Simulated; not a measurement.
## Electronic structure of CS$_{2}$ in real space

The calculation's input:

```
crystal:
  lattice:
    - [3.645788, -2.994314, 0.0]
    - [3.645788, 2.994314, 0.0]
    - [0.0, 0.0, 9.851257]
  atoms:
    - { symbol: S, position: [0.181521, 0.818479, 0.886867] }
    - { symbol: S, position: [0.318479, 0.681521, 0.386867] }
    - { symbol: S, position: [0.681521, 0.318479, 0.613133] }
    - { symbol: S, position: [0.818479, 0.181521, 0.113133] }
    - { symbol: C, position: [0.5, 0.5, 0.5] }
    - { symbol: C, position: [0.0, 0.0, 0.0] }
hamiltonian:
  xc: lda
  pseudopotentials: { kind: paw }
kpoints:
  mp_grid: { grid: [6, 6, 3] }
scf:
  occupations: { method: fermi_dirac, width: 0.05 }
output:
  forces: true
  stress: true
  eigenvalues: true
  write_density: true
  write_potential: true
  elf: true
  volumetric_format: npy
relax:
  f_tol: 0.01
  max_steps: 40
  cell: { stress_tol: 0.05 }
```

Launched as:

```sh
dft run input.yaml --threads 2 --pin off --max-ram 5632MiB --backend cpu --events-out ev --progress --plain --runs-dir out
```

Below, planes, directions and counts refer to the conventional cell (a = 5.67 Å, b = 5.19 Å, c = 8.92 Å, α = 90.00°, β = 90.00°, γ = 90.00°).

The fields are those of the relaxed geometry.

Space group Cmce; a structure from a database of computed crystals, not necessarily the ambient phase.

These are results of Kohn-Sham DFT of a periodic cell, LDA, built-in PAW, not measurements.

The density is the valence pseudo-density of a PAW calculation; it isn't the true density close to the nuclei.

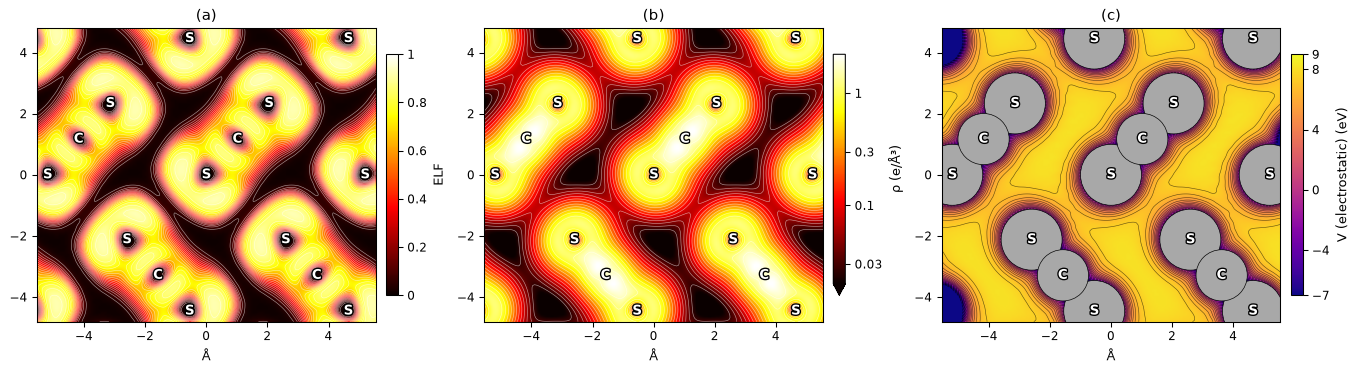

Figure 1. (a) ELF; (b) valence electron density; (c) electrostatic potential (local pseudopotential plus Hartree) felt by an electron on the (100) plane of the conventional cell. Grey discs cover the atomic cores in the potential map.

Describe what can be read from this map.

- The section cuts through S and C sites.
- C–S (1.55 Å): ρ is about 1.8 e/Å³ halfway; the ELF peaks at about 0.85 between the atoms; localised, covalent bonding.
- Between the atoms the lowest density in this plane is 0.01 e/Å³.
- The ELF also peaks beside S, away from the bonds: lone-pair regions.
- Outside the cores the potential energy rises away from the atoms and is highest about 2.0 Å from the nearest atoms; its zero is arbitrary.

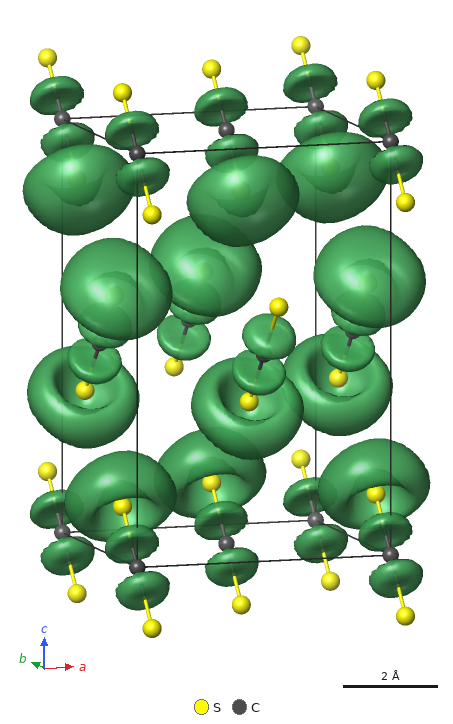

Figure 2. Isosurface of the ELF at 0.8 (green), seen slightly off an axis. Core shells and regions of very low density are left out. Sticks mark near contacts.

Describe the localisation domains.

At this value the surface marks out eight regions between bonded C–S atoms (shared pairs) and eight rings or bowls of non-bonding electrons around S, counted in one cell of 12 atoms. Regions shared between cells count once.

Metal or insulator at this level of theory?

It is gapped, with a Kohn–Sham gap of 2.3 eV on the k-point mesh (the band edges may lie off the mesh, which would make the gap smaller).

Time and hardware: a run of the LDA cell relaxation behind this (6 atoms in its input) needed 85 s of wall time on 2 threads of Intel Xeon at 2.7 GHz, with a peak memory of 0.5 GiB. The host was shared with other jobs. The program was a development build.
